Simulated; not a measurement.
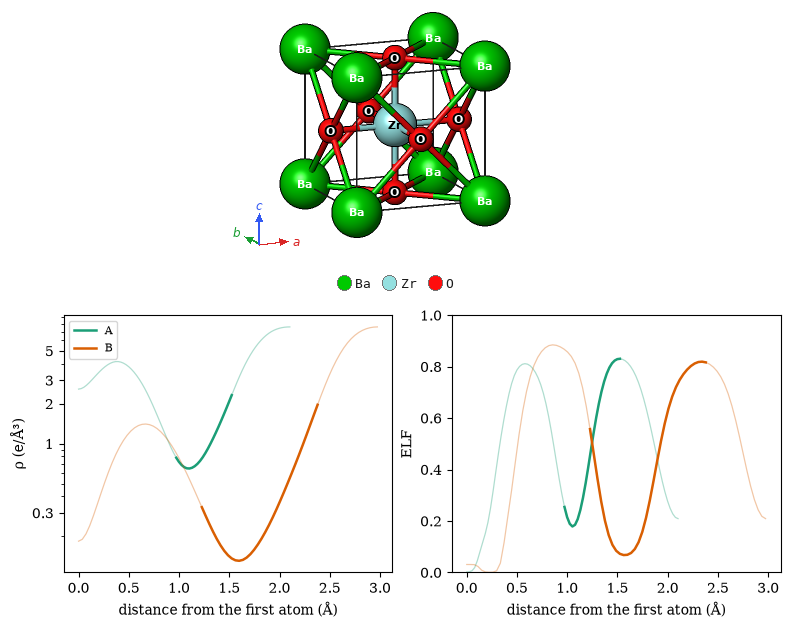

Figure 1: BaZrO$_{3}$. Valence pseudo-density and ELF along straight lines between neighbouring atoms. Thin, pale parts lie inside the atomic spheres. The structure is drawn too.

Space group Pm-3m; a cell that goes back to a database of computed crystals (as listed there, or changed since), not necessarily the ambient phase; started from the database structure prototype, which need not be the ambient phase.

Theory: DFT, HSE06, plane waves, PAW.

The density is the valence pseudo-density of a PAW calculation; it isn't the true density close to the nuclei.

```
CELL_PARAMETERS angstrom
4.20534 0.00000 0.00000
0.00000 4.20534 0.00000
0.00000 0.00000 4.20534
ATOMIC_POSITIONS crystal
Ba 0.00000 0.00000 0.00000
Zr 0.50000 0.50000 0.50000
O 0.50000 0.00000 0.50000
O 0.50000 0.50000 0.00000
O 0.00000 0.50000 0.50000
```

Which curve belongs to which contact (Ba–O and Zr–O)? The first atom named is at distance zero.

Answer. Curve A: Zr–O (2.10 Å): ρ at the midpoint is about 0.66 e/Å³; the ELF peaks at about 0.85 in the valence shell of O, 0.6 Å from its nucleus, and drops to about 0.20 between the two atoms (no shared electron pair shows on this line). Curve B: Ba–O (2.97 Å): ρ at the midpoint is about 0.14 e/Å³; the ELF is about 0.10 at the midpoint (an ionic contact with no shared pair).

Time and hardware: the HSE06 single point behind this (5 atoms in its input) took 22 s (wall time) on 4 threads of Arm Neoverse V2, with a peak memory of 1.3 GiB. The command was `dft run input.yaml --threads 4 --pin off --max-ram 6451MiB --backend cpu --events-out ev --progress --plain --runs-dir out`. The host was shared, and the program was a development build.
